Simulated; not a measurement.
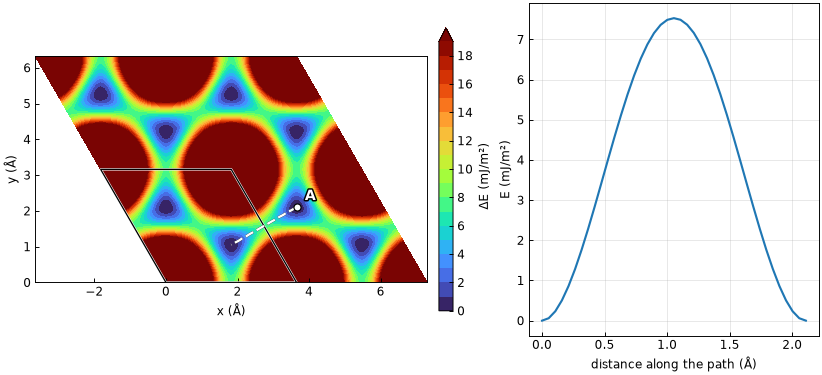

A bilayer of two ZrS₂ sheets (1T type), the upper one turned by 180 degrees about the normal (6 atoms in the cell). The upper layer of a bilayer is slid over the lower one; relaxed at each slide: nothing; the origin of the map has S4 above S3; the distance between the facing planes is held at 3.24 Å. Places are given modulo a cell vector. The map is drawn in real space over the plane of the slide. Grid: 6 × 6 points; 7 points were computed and 29 follow by symmetry. All energies are given in mJ/m² relative to the lowest grid point. At a held distance the lowest stacking need not be the one that binds best once the distance relaxes. Method: DFT PBE+D3(BJ), scalar-relativistic, plane waves, PAW. Settings: cutoff 420 eV, k-mesh 9×9×1, gaussian smearing 0.05 eV, no spin polarisation.

Drawn: filled contours, a line along the lowest path, the outline of one cell of the 2 × 2 shown, one colour for all values above the top of the scale, the energy along the path at the right, the start A. Between grid points the surface is interpolated.

### Describe the path and its barrier.

The easiest path leads from the well at (2/6, 4/6) of the cell vectors to a well of about the same depth at (4/6, 2/6) of the cell vectors. Its highest point lies about 7.5 mJ/m² above the bottom of the first well on the interpolated surface, at (0/6, 3/6) of the cell vectors. This is the barrier on the constrained surface; relaxing the other coordinates would change it.

PAW datasets: the set soft_1.

The run behind this (6 atoms in its input) took 3.1 min (wall time) on one thread of Arm Neoverse V1. The command was `dft run input.yaml --threads 1 --pin off --max-ram 3072MiB --backend cpu --events-out ev --progress --plain --runs-dir out`. The host was shared, so the time is rough. The program was a development build.
